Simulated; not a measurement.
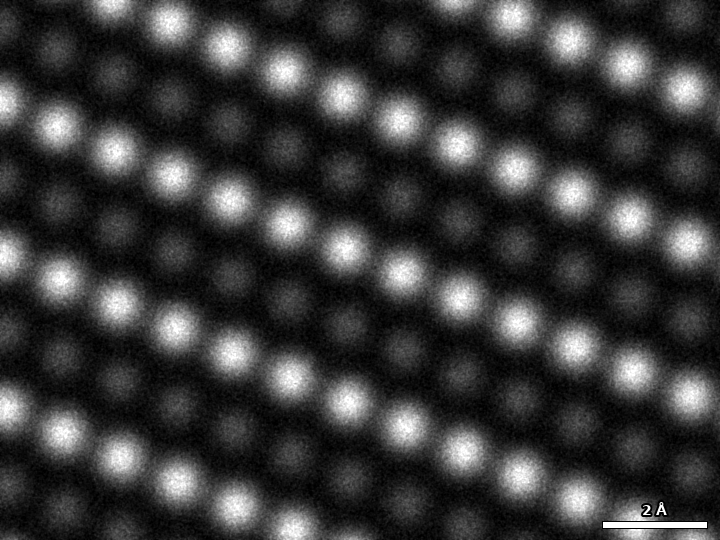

Z-contrast image of a crystal. The image is simulated as a sum over atoms of Z^1.6, blurred by a 0.72 Å probe (no channelling). The probe carries 25 % of its weight in a tail 2.5 times as wide. Shot noise was added.

What two-dimensional lattice does the image show, and how large is its cell?

The pattern repeats on a rectangular net of 1.2 × 2.7 Å.

Which plane group does this projection have?

p2mm: mirror lines in two perpendicular directions, with twofold points where they cross.

How many columns does the smallest repeating cell hold, and how many levels of brightness?

2 columns in the primitive cell of 3.3 Å², with 2 levels of brightness (about 100, 25 % of the brightest, counted from the darkest point).

The crystal is GaP (F-43m, No. 216) seen along [210]. Structure: a calculation's input that goes back to an entry of the Crystallography Open Database (an earlier step may have relaxed or displaced it).

Timing: the PBEsol single point behind this (2 atoms in its input) took 6.1 s of wall time on 4 threads (processor not recorded). The program was a development build.
